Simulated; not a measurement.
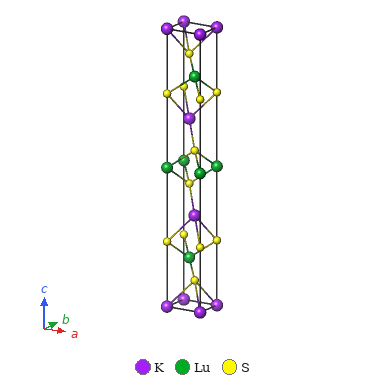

System: KLuS₂, space group R-3m (No. 166). The picture shows the conventional cell.

Starting cell:
```yaml
crystal:
  lattice:
    - [1.97450, 1.13998, 7.29033]
    - [-1.97450, 1.13998, 7.29033]
    - [0.00000, -2.27996, 7.29033]
  atoms:
    - { symbol: K, position: [0.00000, 0.00000, 0.00000] }
    - { symbol: Lu, position: [0.50000, 0.50000, 0.50000] }
    - { symbol: S, position: [0.23369, 0.23369, 0.23369] }
    - { symbol: S, position: [0.76631, 0.76631, 0.76631] }
```

How it was computed, with an electronic-structure code: periodic Kohn-Sham DFT of a crystal at fixed atoms, scaled to the stated factor times the given cell; pressure positive in compression. Level: LDA.

- method: frozen-core PAW
- relativity: scalar
- k mesh: 7×7×7
- occupations: Fermi–Dirac
- smearing width: 0.01 eV
- wave cutoff: 420 eV
- PAW set: soft_2

V(given) is 24.61 Å³/atom.

What does the calculation give for the pressure and largest field gradient Vzz against V/V(given)? The V/V(given) takes the values 0.94, 0.98, 1.00, 1.01, 1.04.

The pressure falls from −0.298 GPa at V/V(given) 0.94 to −5.645 GPa at 1.04. The largest field gradient Vzz rises from 2.783 1e21 V/m² at V/V(given) 0.94 to 3.188 1e21 V/m² at 1.04.

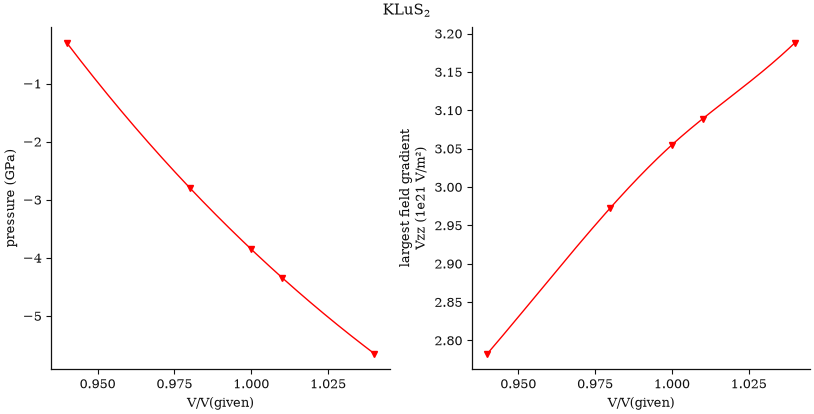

Limits of the calculation: PAW files made with PBE; field gradient without spin-orbit coupling on heavy atoms; no spin-orbit coupling on heavy atoms; the volumes run don't bracket the minimum of the energy, so any equilibrium value is extrapolated; the atomic fractions, and in a volume scan the shape, are frozen while scaling, which makes layered, chain and framework solids too stiff.

Timing: 5 timed runs behind this (inputs of 4 atoms) took 5.4 to 27 s of wall time each (median 6.3 s), on one thread of Intel Xeon 6975P-C (Granite Rapids). Launch command: `dft run input.yaml --threads 1 --pin off --max-ram 4096MiB --backend cpu --events-out ev --progress --plain --runs-dir out`. The hosts were shared with other jobs. The program was a development build.
